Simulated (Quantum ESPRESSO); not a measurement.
# Relaxation of cell and atoms, with input and output: C (part 2 of 2)

C (2 atoms in the cell); Kohn-Sham DFT of a periodic cell, LDA, SSSP 1.3 efficiency PBE, no spin polarisation (Quantum ESPRESSO 7.5); cutoff 857.16 eV, 12×12×3 k-mesh, fermi-dirac of 0.05 eV. The structure derives from a Materials Project entry.

Geometry of the input (Å; fractional positions):
```
2.4562  0.0000  0.0000
-1.2281  2.1271  0.0000
0.0000  0.0000  8.5238
C  0.6667  0.3333  0.0000
C  0.3333  0.6667  0.0000
```

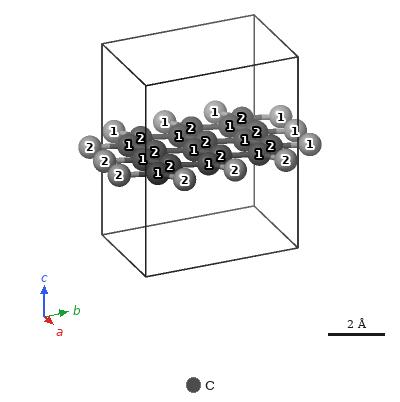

*The structure (ball-and-stick view of the 3 × 3 repeat of the cell, with the vacuum cut short, seen slightly off an axis; neighbours outside the cell are drawn fainter; atoms are numbered from 1 in the order of the input).*

### Log, continued
```
   -16.3714  -9.4254  -7.5283  -4.1701   4.4220   7.6337   8.5854  10.3081
    12.0978

          k = 0.1667 0.4811 0.0000 (  2544 PWs)   bands (ev):

   -14.9867 -11.3482  -8.0966  -2.7210   2.4883   9.3058  10.1460  10.8879
    13.1015

          k = 0.1667 0.4811 0.0961 (  2537 PWs)   bands (ev):

   -14.9866 -11.3482  -8.0966  -2.7211   2.4881   9.5706  10.1422  10.3877
    12.8052

          k = 0.1667 0.5774 0.0000 (  2542 PWs)   bands (ev):

   -13.6923 -12.8440  -8.2791  -1.8092   1.4005  10.0556  11.5847  11.6020
    11.7104

          k = 0.1667 0.5774 0.0961 (  2540 PWs)   bands (ev):

   -13.6923 -12.8440  -8.2791  -1.8093   1.4003  10.0557  11.4355  11.8238
    12.0303

          k = 0.2500 0.4330 0.0000 (  2550 PWs)   bands (ev):

   -15.1378 -10.4236  -9.0447  -2.8087   2.8027   9.0908  10.4957  12.1458
    12.7903

          k = 0.2500 0.4330 0.0961 (  2551 PWs)   bands (ev):

   -15.1378 -10.4236  -9.0447  -2.8088   2.8026   9.3553  10.0607  12.1777
    12.4190

          k = 0.2500 0.5292 0.0000 (  2536 PWs)   bands (ev):

   -13.6950 -11.8685  -9.7444  -1.4017   1.2689  10.7400  11.1988  12.2632
    13.1837

          k = 0.2500 0.5292 0.0961 (  2544 PWs)   bands (ev):

   -13.6950 -11.8685  -9.7445  -1.4018   1.2687  10.6615  11.4733  12.2733
    13.2129

          k = 0.3333 0.5774 0.0000 (  2538 PWs)   bands (ev):

   -12.4554 -12.4554 -10.7154  -0.0326  -0.0326  10.3776  12.8525  12.8525
    13.2707

          k = 0.3333 0.5774 0.0961 (  2553 PWs)   bands (ev):

   -12.4554 -12.4554 -10.7154  -0.0327  -0.0327  10.3586  12.9475  12.9475
    13.4251

     the Fermi energy is    -0.0326 ev

!    total energy              =     -35.70898236 Ry
     total all-electron energy =      -151.237178 Ry
     estimated scf accuracy    <          3.8E-10 Ry
     smearing contrib. (-TS)   =      -0.00014151 Ry
     internal energy E=F+TS    =     -35.70884085 Ry

     The total energy is F=E-TS. E is the sum of the following terms:
     one-electron contribution =     -71.23300670 Ry
     hartree contribution      =      37.78275105 Ry
     xc contribution           =      -9.13667485 Ry
     ewald contribution        =      18.18093744 Ry
     one-center paw contrib.   =     -11.30284778 Ry

     convergence has been achieved in   7 iterations

     negative rho (up, down):  9.847E-06 0.000E+00

     Forces acting on atoms (cartesian axes, Ry/au):

     atom    1 type  1   force =     0.00000000    0.00000000    0.00000000
     atom    2 type  1   force =     0.00000000    0.00000000    0.00000000

     Total force =     0.000000     Total SCF correction =     0.000000

     Computing stress (Cartesian axis) and pressure

     negative rho (up, down):  9.847E-06 0.000E+00
          total   stress  (Ry/bohr**3)                   (kbar)     P=      -12.55
  -0.00012255   0.00000000   0.00000000          -18.03        0.00        0.00
   0.00000000  -0.00012255   0.00000000            0.00      -18.03        0.00
  -0.00000000  -0.00000000  -0.00001081           -0.00       -0.00       -1.59

     BFGS Geometry Optimization
     Energy error            =      2.3E-04 Ry
     Gradient error          =      0.0E+00 Ry/Bohr
     Cell gradient error     =      1.8E+01 kbar

     number of scf cycles    =   1
     number of bfgs steps    =   0

     enthalpy           new  =     -35.7089823637 Ry

     new trust radius        =       0.0106226502 bohr
     new conv_thr            =       0.0000000004 Ry

     new unit-cell volume =    298.60351 a.u.^3 (    44.24847 Ang^3 )
     density =      0.90149 g/cm^3

CELL_PARAMETERS (bohr)
   4.627268207   0.000000000  -0.000000000
  -2.313634104   4.007331818  -0.000000000
   0.000000000   0.000000000  16.103301711

ATOMIC_POSITIONS (bohr)
C                2.3136341038        1.3357772725       -0.0000000000
C               -0.0000000002        2.6715545452       -0.0000000000

     NEW-OLD atomic charge density approx. for the potential
     New effective cutoffs (rho, wfc):  508.72   63.39

     Check: negative core charge=   -0.000002

     negative rho (up, down):  9.527E-06 0.000E+00

     Self-consistent Calculation

     iteration #  1     ecut=    63.00 Ry     beta= 0.50
     Davidson diagonalization with overlap
     ethr =  1.00E-06,  avg # of iterations =  2.0

     negative rho (up, down):  9.728E-06 0.000E+00

     total energy              =     -35.70910911 Ry
     estimated scf accuracy    <       0.00002710 Ry

     iteration #  2     ecut=    63.00 Ry     beta= 0.50
     Davidson diagonalization with overlap
     ethr =  3.39E-07,  avg # of iterations =  1.7

     negative rho (up, down):  9.777E-06 0.000E+00

     total energy              =     -35.70911213 Ry
     estimated scf accuracy    <       0.00000139 Ry

     iteration #  3     ecut=    63.00 Ry     beta= 0.50
     Davidson diagonalization with overlap
     ethr =  1.74E-08,  avg # of iterations =  2.0

     negative rho (up, down):  9.777E-06 0.000E+00

     total energy              =     -35.70911251 Ry
     estimated scf accuracy    <       0.00000003 Ry

[... 176 further cycles ...]
     iteration #  1     ecut=    63.00 Ry     beta= 0.50
     Davidson diagonalization with overlap
     c_bands:  1 eigenvalues not converged
     c_bands:  1 eigenvalues not converged
     ethr =  1.00E-06,  avg # of iterations = 11.7

     total energy              =     -35.69879152 Ry
     estimated scf accuracy    <       0.20931579 Ry

     iteration #  2     ecut=    63.00 Ry     beta= 0.50
     Davidson diagonalization with overlap
     ethr =  2.62E-03,  avg # of iterations =  1.5

     total energy              =     -35.70878246 Ry
     estimated scf accuracy    <       0.01605110 Ry

     iteration #  3     ecut=    63.00 Ry     beta= 0.50
     Davidson diagonalization with overlap
     ethr =  2.01E-04,  avg # of iterations =  2.5

     total energy              =     -35.71135868 Ry
     estimated scf accuracy    <       0.00048872 Ry

     iteration #  4     ecut=    63.00 Ry     beta= 0.50
     Davidson diagonalization with overlap
     ethr =  6.11E-06,  avg # of iterations =  3.4

     total energy              =     -35.71138698 Ry
     estimated scf accuracy    <       0.00001658 Ry

     iteration #  5     ecut=    63.00 Ry     beta= 0.50
     Davidson diagonalization with overlap
     ethr =  2.07E-07,  avg # of iterations =  2.1

     total energy              =     -35.71139087 Ry
     estimated scf accuracy    <       0.00000048 Ry

     iteration #  6     ecut=    63.00 Ry     beta= 0.50
     Davidson diagonalization with overlap
     ethr =  6.03E-09,  avg # of iterations =  1.6

     total energy              =     -35.71139088 Ry
     estimated scf accuracy    <       0.00000005 Ry

     iteration #  7     ecut=    63.00 Ry     beta= 0.50
     Davidson diagonalization with overlap
     ethr =  6.72E-10,  avg # of iterations =  2.0

     total energy              =     -35.71139089 Ry
     estimated scf accuracy    <          6.0E-10 Ry

     iteration #  8     ecut=    63.00 Ry     beta= 0.50
     Davidson diagonalization with overlap
     ethr =  7.51E-12,  avg # of iterations =  2.3

     total energy              =     -35.71139089 Ry
     estimated scf accuracy    <          4.4E-11 Ry

     iteration #  9     ecut=    63.00 Ry     beta= 0.50
     Davidson diagonalization with overlap
     ethr =  5.46E-13,  avg # of iterations =  2.2

     total energy              =     -35.71139089 Ry
     estimated scf accuracy    <          1.5E-11 Ry

     iteration # 10     ecut=    63.00 Ry     beta= 0.50
     Davidson diagonalization with overlap
     ethr =  1.92E-13,  avg # of iterations =  2.0

     End of self-consistent calculation

          k = 0.0000 0.0000 0.0000 (  1079 PWs)   bands (ev):

   -13.4419  -0.9508   3.1031   3.1031   9.3627  14.5361  14.5361  17.8309
    19.3105

          k = 0.0000 0.0000 0.2268 (  1055 PWs)   bands (ev):

   -13.3095  -2.0454   3.1155   3.1155  12.7881  14.5769  14.5769  17.6542
    19.5023

          k =-0.0000 0.0966 0.0000 (  1068 PWs)   bands (ev):

   -13.2758  -0.7560   2.4587   2.7557   9.5709  14.6068  15.2443  17.2878
    19.5641

          k =-0.0000 0.0966 0.2268 (  1060 PWs)   bands (ev):

   -13.1449  -1.8432   2.4755   2.7690  12.9722  14.6596  15.2838  17.0742
    19.7721

          k =-0.0000 0.1931 0.0000 (  1068 PWs)   bands (ev):

   -12.7793  -0.1772   0.8274   1.9436  10.1976  14.5871  15.8256  17.1166
    20.3519

          k =-0.0000 0.1931 0.2268 (  1057 PWs)   bands (ev):

   -12.6527  -1.2414   0.8551   1.9593  13.5084  14.6808  15.5210  17.1546
    20.6376

          k =-0.0000 0.2897 0.0000 (  1058 PWs)   bands (ev):

   -11.9581  -1.2751   0.7650   1.0441  11.2397  13.7922  14.3496  19.6994
    21.2879

          k =-0.0000 0.2897 0.2268 (  1060 PWs)   bands (ev):

   -11.8385  -1.2339  -0.2575   1.0616  13.2264  14.3166  14.7041  19.7359
    21.8812

          k =-0.0000 0.3862 0.0000 (  1078 PWs)   bands (ev):

   -10.8236  -3.4927   0.2951   2.0155  11.5428  12.6773  14.0609  21.0645
    22.5638

          k =-0.0000 0.3862 0.2268 (  1067 PWs)   bands (ev):

   -10.7131  -3.4370   0.3139   1.0606  10.8423  14.1484  15.8120  22.2349
    22.5974

          k =-0.0000 0.4828 0.0000 (  1080 PWs)   bands (ev):

    -9.4012  -5.6196  -0.1874   3.4028   9.4699  13.7452  14.6071  19.1168
    25.1240

          k =-0.0000 0.4828 0.2268 (  1072 PWs)   bands (ev):

    -9.3015  -5.5500  -0.1679   2.5566   8.5886  13.9502  17.2892  20.9318
    25.1457

          k = 0.0000-0.5794-0.0000 (  1064 PWs)   bands (ev):

    -8.0433  -7.2201  -0.3528   4.2071   8.4230  13.6956  16.6881  16.8186
    26.2773

          k = 0.0000-0.5794 0.2268 (  1070 PWs)   bands (ev):

    -7.9494  -7.1438  -0.3332   3.4686   7.4078  13.8764  18.4597  19.7709
    26.2846

          k = 0.0836 0.1448 0.0000 (  1074 PWs)   bands (ev):

   -12.9445  -0.3691   1.4354   2.0596   9.9893  14.8921  16.1933  16.2958
    20.1806

          k = 0.0836 0.1448 0.2268 (  1053 PWs)   bands (ev):

   -12.8165  -1.4411   1.4584   2.0767  13.3398  14.9655  16.0143  16.2448
    20.4239

          k = 0.0836 0.2414 0.0000 (  1061 PWs)   bands (ev):

   -12.2857  -0.2707   0.3929   1.0400  10.8268  14.5925  15.0658  17.7710
    21.4915

          k = 0.0836 0.2414 0.2268 (  1064 PWs)   bands (ev):

   -12.1633  -0.6474  -0.2367   1.0612  13.9654  14.2988  15.1844  17.8575
    21.8503

          k = 0.0836 0.3380 0.0000 (  1077 PWs)   bands (ev):

   -11.3079  -2.3553   0.1397   1.4961  12.0748  12.5065  14.8686  19.7320
    22.7787

          k = 0.0836 0.3380 0.2268 (  1067 PWs)   bands (ev):

   -11.1936  -2.3076   0.1632   0.5099  11.9344  14.9011  15.2795  20.0275
    22.7804

          k = 0.0836 0.4345 0.0000 (  1073 PWs)   bands (ev):

   -10.0278  -4.4992  -0.5044   2.8510  10.3600  13.6999  14.6286  20.0175
    23.8497

          k = 0.0836 0.4345 0.2268 (  1068 PWs)   bands (ev):

    -9.9236  -4.4372  -0.4793   1.9496   9.6161  14.7468  16.5038  21.0458
    22.7654

          k = 0.0836 0.5311 0.0000 (  1072 PWs)   bands (ev):

    -8.5038  -6.4863  -0.8376   4.1152   8.6577  14.4049  15.7691  18.0187
    23.1104

          k = 0.0836 0.5311 0.2268 (  1067 PWs)   bands (ev):

    -8.4100  -6.4118  -0.8118   3.3415   7.7351  14.6071  17.7669  20.0996
    23.7903

          k = 0.1673 0.2897 0.0000 (  1070 PWs)   bands (ev):

   -11.4703  -1.5818  -0.3600   1.3203  11.8730  12.9023  16.1608  17.9489
    23.3565

          k = 0.1673 0.2897 0.2268 (  1069 PWs)   bands (ev):

   -11.3548  -1.5405  -0.3296   0.3238  12.4375  14.9047  16.3187  18.1343
    23.9490

          k = 0.1673 0.3862 0.0000 (  1066 PWs)   bands (ev):

   -10.3465  -3.3233  -1.4259   2.5557  10.9925  13.3181  16.4191  19.0405
    22.6366

          k = 0.1673 0.3862 0.2268 (  1066 PWs)   bands (ev):

   -10.2400  -3.2702  -1.3899   1.6264  10.4183  15.9090  16.6235  19.4987
    21.1641

          k = 0.1673 0.4828 0.0000 (  1065 PWs)   bands (ev):

    -8.9443  -5.2703  -1.9977   3.9502   9.1326  15.1212  16.2424  19.0722
    21.5157

          k = 0.1673 0.4828 0.2268 (  1068 PWs)   bands (ev):

    -8.8483  -5.2037  -1.9597   3.1229   8.4107  16.4457  16.7547  20.0319
    21.9946

          k = 0.1673 0.5794 0.0000 (  1058 PWs)   bands (ev):

    -7.6248  -6.7934  -2.1813   4.8059   8.1100  16.1230  17.1210  17.3204
    21.1396

          k = 0.1673 0.5794 0.2268 (  1067 PWs)   bands (ev):

    -7.5354  -6.7193  -2.1427   4.0799   7.2670  16.3655  17.0293  20.1018
    22.9095

          k = 0.2509 0.4345 0.0000 (  1076 PWs)   bands (ev):

    -9.0977  -4.3254  -2.9662   3.8752   9.3770  14.9255  18.0445  18.6192
    20.8620

          k = 0.2509 0.4345 0.2268 (  1074 PWs)   bands (ev):

    -9.0008  -4.2653  -2.9197   3.0268   8.7746  16.1962  18.4694  19.3346
    20.5353

          k = 0.2509 0.5311 0.0000 (  1064 PWs)   bands (ev):

    -7.6346  -5.7921  -3.6708   5.2275   7.8795  16.7860  18.0575  18.4907
    19.9208

          k = 0.2509 0.5311 0.2268 (  1071 PWs)   bands (ev):

    -7.5482  -5.7217  -3.6202   4.4833   7.1974  15.9435  18.7833  20.1711
    21.8821

          k = 0.3345 0.5794 0.0000 (  1056 PWs)   bands (ev):

    -6.3756  -6.3756  -4.6675   6.5698   6.5698  18.1438  18.1438  18.5703
    19.3451

          k = 0.3345 0.5794 0.2268 (  1071 PWs)   bands (ev):

    -6.2985  -6.2985  -4.6122   5.8858   5.8858  15.5007  20.2638  20.2638
    22.4126

     the Fermi energy is     5.9407 ev

!    total energy              =     -35.71139089 Ry
     total all-electron energy =      -151.239587 Ry
     estimated scf accuracy    <          6.0E-14 Ry
     smearing contrib. (-TS)   =      -0.00007654 Ry
     internal energy E=F+TS    =     -35.71131435 Ry

     The total energy is F=E-TS. E is the sum of the following terms:
     one-electron contribution =      -8.17366955 Ry
     hartree contribution      =       8.06568045 Ry
     xc contribution           =      -9.15829439 Ry
     ewald contribution        =     -15.14127770 Ry
     one-center paw contrib.   =     -11.30375316 Ry

     convergence has been achieved in  10 iterations

     Forces acting on atoms (cartesian axes, Ry/au):

     atom    1 type  1   force =     0.00000000    0.00000000    0.00000000
     atom    2 type  1   force =     0.00000000    0.00000000    0.00000000

     Total force =     0.000000     Total SCF correction =     0.000000

     Computing stress (Cartesian axis) and pressure

          total   stress  (Ry/bohr**3)                   (kbar)     P=       -2.21
  -0.00001066  -0.00000000  -0.00000000           -1.57       -0.00       -0.00
  -0.00000000  -0.00001066  -0.00000000           -0.00       -1.57       -0.00
   0.00000000  -0.00000000  -0.00002368            0.00       -0.00       -3.48

=------------------------------------------------------------------------------=
   JOB DONE.
=------------------------------------------------------------------------------=
```

### Results in brief

| quantity | value |
| --- | --- |
| outcome | converged |
| space group (tolerance 0.01 Å) | P6/mmm (191) |
| electrons treated | 8 |
| free energy | −485.8782 eV |
| Fermi energy | 5.941 eV |
| gap on the k-point mesh | none (metallic) |
| pressure | −0.22 GPa |
| final volume | 18.73 Å³ |
| largest force (length of the vector) at the end | under 0.001 eV/Å |
| final cell | a = 2.448 Å, b = 2.448 Å, c = 3.610 Å, α = 90.00°, β = 90.00°, γ = 120.00° |
| hardware | 1 thread of Arm Neoverse V1, 24 GiB of memory available, shared host |
| wall time | 4.3 min |
| peak memory | 0.1 GiB |

### Notes

Further notes kept with the run: potentials made for another functional; Interpolation table for Vloc re-allocated. Notes on the run: negative rho. Points of doubt noted for this run: potentials made for another functional.
